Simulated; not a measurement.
```yaml
crystal:
  lattice:
    - [3.89581, 0.00000, 0.00000]
    - [0.00000, 3.89581, 0.00000]
    - [0.00000, 0.00000, 3.89581]
  atoms:
    - { symbol: V, position: [0.00000, 0.50000, 0.50000] }
    - { symbol: V, position: [0.50000, 0.00000, 0.50000] }
    - { symbol: V, position: [0.50000, 0.50000, 0.00000] }
    - { symbol: Au, position: [0.00000, 0.00000, 0.00000] }
```

Space group Pm-3m; changed on purpose from its base cell (volume × 1.06); computed pressure about −11 GPa in this cell; computed without spin polarisation.

The calculation used an electronic-structure code, DFT PBEsol, scalar-relativistic, plane waves, PAW.

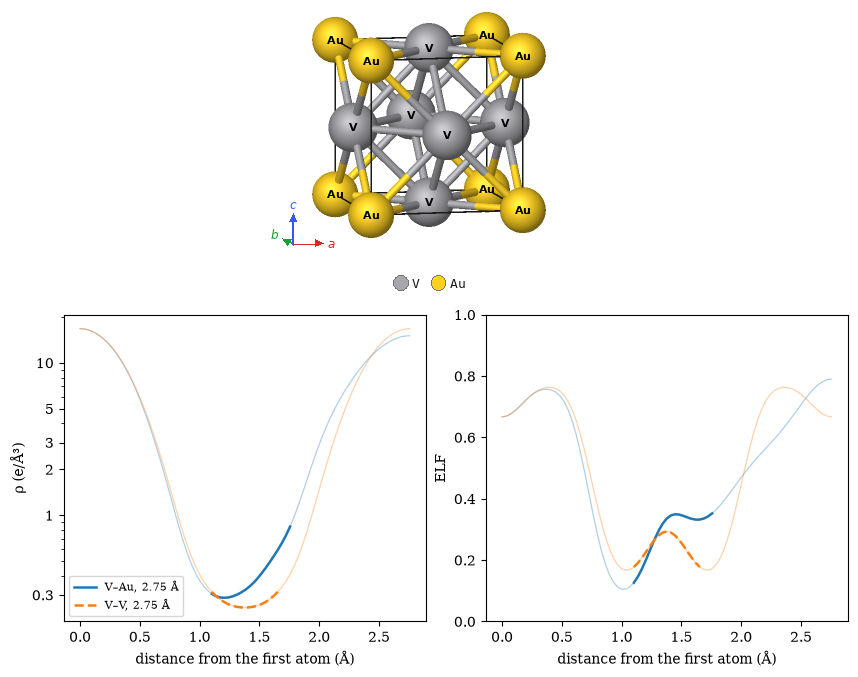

V$_{3}$Au. Valence pseudo-density and electron localisation function along straight lines between neighbouring atoms. Thin, pale parts lie inside the atomic spheres. The structure is drawn too.

Core electrons are frozen (PAW), and the valence fields are smoothed inside the atomic spheres.

**Compare the contacts.**

V–Au (2.75 Å): the density is about 0.32 e/Å³ at the midpoint, with its minimum of 0.29 e/Å³ about 1.2 Å from V; the ELF is about 0.35 at the midpoint.
V–V (2.75 Å): the density is about 0.25 e/Å³ at the midpoint; the ELF is about 0.30 at the midpoint: no localised pair shows between them.

The PBEsol single point behind this (4 atoms in its input) needed 13 s of wall time on one thread of Arm Neoverse V1, with a peak memory of 0.41 GiB. Command: `dft run input.yaml --threads 1 --pin off --max-ram 2560MiB --backend cpu --events-out ev --progress --plain --runs-dir out`. The host was shared with other jobs. The program was a development build.
